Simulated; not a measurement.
Start from this file.

```
CELL_PARAMETERS angstrom
4.57588 0.00000 0.00000
-2.28794 3.96283 0.00000
0.00000 0.00000 9.09550
ATOMIC_POSITIONS crystal
Pd 0.33333 0.66667 0.57750
Pd 0.66667 0.33333 0.07750
Pd 0.33333 0.66667 0.92250
Pd 0.66667 0.33333 0.42250
Ce 0.33333 0.66667 0.25000
Ce 0.66667 0.33333 0.75000
In 0.00000 0.00000 0.00000
In 0.00000 0.00000 0.50000
```

Describe what this structure looks like.

The solid is CeInPd$_{2}$. The atoms follow space group P6_3/mmc (No. 194); the Bravais lattice is primitive hexagonal. It has 8 atoms to the cell (2 Ce, 2 In, 4 Pd).

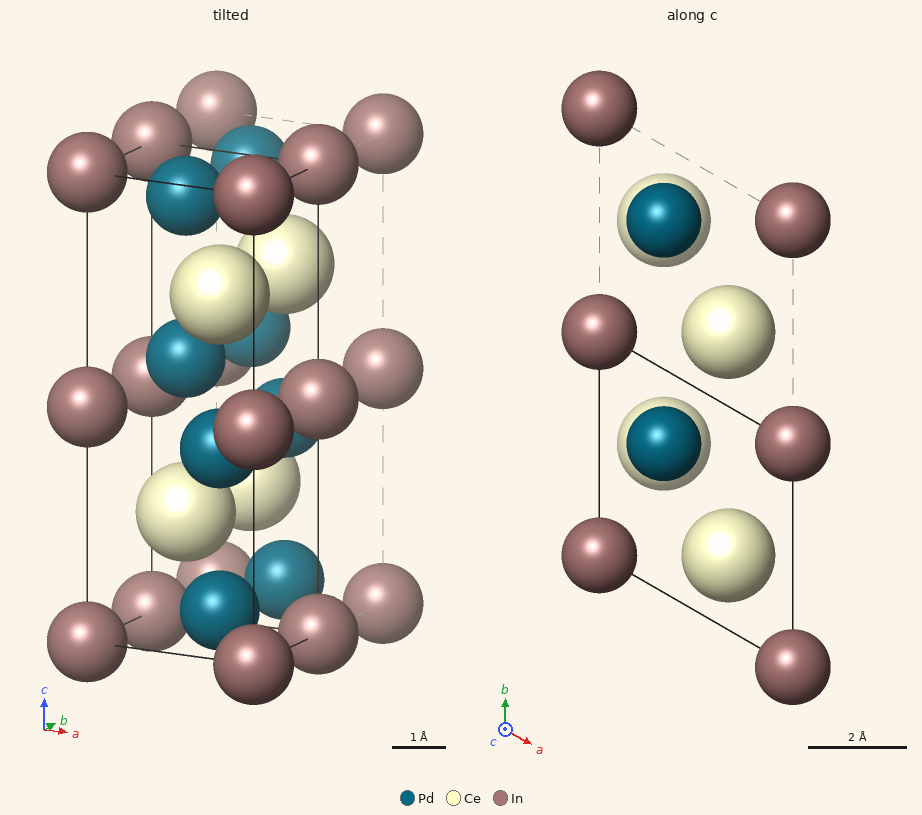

Shown here is a spheres-only view of the crystal, taken slightly off an axis and along the c axis. The solid frame is a single conventional unit cell within a 1×2×1 block.

The structure is a structure as deposited in the Crystallography Open Database, scaled to 96.7 % of the listed volume; no relaxation was done. It went into a calculation with the program.

At this level of theory the cell isn't at rest (compressed, at 9 GPa), so its distances can differ from those at equilibrium, the more so the softer the solid.

Timing: the run behind this (8 atoms in its input) took 7.4 min of wall time on one thread (processor not recorded). The program was a development build.
